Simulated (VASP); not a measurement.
System: fcc Pt, space group Fm-3m, 1 atom in the primitive cell. The cell is scaled at fixed shape and fractional positions; at the middle volume, cubic a = 3.918 Å. Computed with VASP: PBEsol, VASP PAW PBE potentials, release 64 (Pt), no spin polarisation, no spin-orbit coupling, 10×10×10 k mesh, 520 eV cutoff, Fermi-Dirac smearing of 0.05 eV.

It is a metal. At 15.03 Å³/atom some levels near the Fermi level are L single below at −0.58 eV, Γ double below at −1.65 eV and Γ band bottom at −10.35 eV (named by k point, degeneracy and side).

**How does each level move against the Fermi level from 14.43 Å³/atom to 15.63 Å³/atom?**

L single below goes from −0.76 to −0.42 eV, Γ double below goes from −1.77 to −1.55 eV and Γ band bottom goes from −10.83 to −9.91 eV. The Fermi level lies 10.83 eV above the band bottom at the smallest volume and 9.91 eV at the largest, a power law of about V^−1.11.

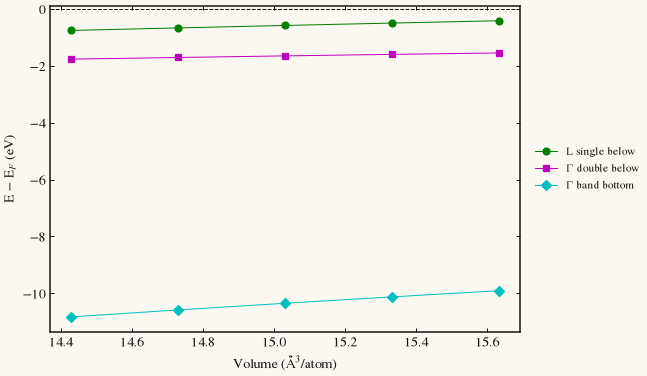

Levels at named k points against volume, from the Fermi level of each run. Each is named by its point, its degeneracy (spin aside) and its side of the Fermi level at the middle volume, where it is the nearest level on that side; the band bottom is the lowest valence level above the core-like shells.

| volume | L single below (eV) | Γ double below (eV) | Γ band bottom (eV) |
| --- | --- | --- | --- |
| 14.43 Å³/atom | −0.76 | −1.77 | −10.83 |
| 14.73 Å³/atom | −0.67 | −1.71 | −10.59 |
| 15.03 Å³/atom | −0.58 | −1.65 | −10.35 |
| 15.33 Å³/atom | −0.50 | −1.60 | −10.13 |
| 15.63 Å³/atom | −0.42 | −1.55 | −9.91 |

The PAW data sets were made with another functional. Spin-orbit coupling is left out, which matters for Pt. The k mesh is thin for a metal, so its Fermi level is uncertain by some hundredths of an eV. The Fermi level is that of this mesh and smearing. The pressure runs from 13 to −10 GPa along the series.

Timing: 5 timed runs behind this (PBEsol equation of state) needed 6.6 to 12 s of wall time each (median 9.5 s), on one MPI rank of AMD EPYC 7R13 (Zen 3). Launch command: `mpirun -np 1 vasp_std > vasp.out`. The hosts were shared, so the times are rough.
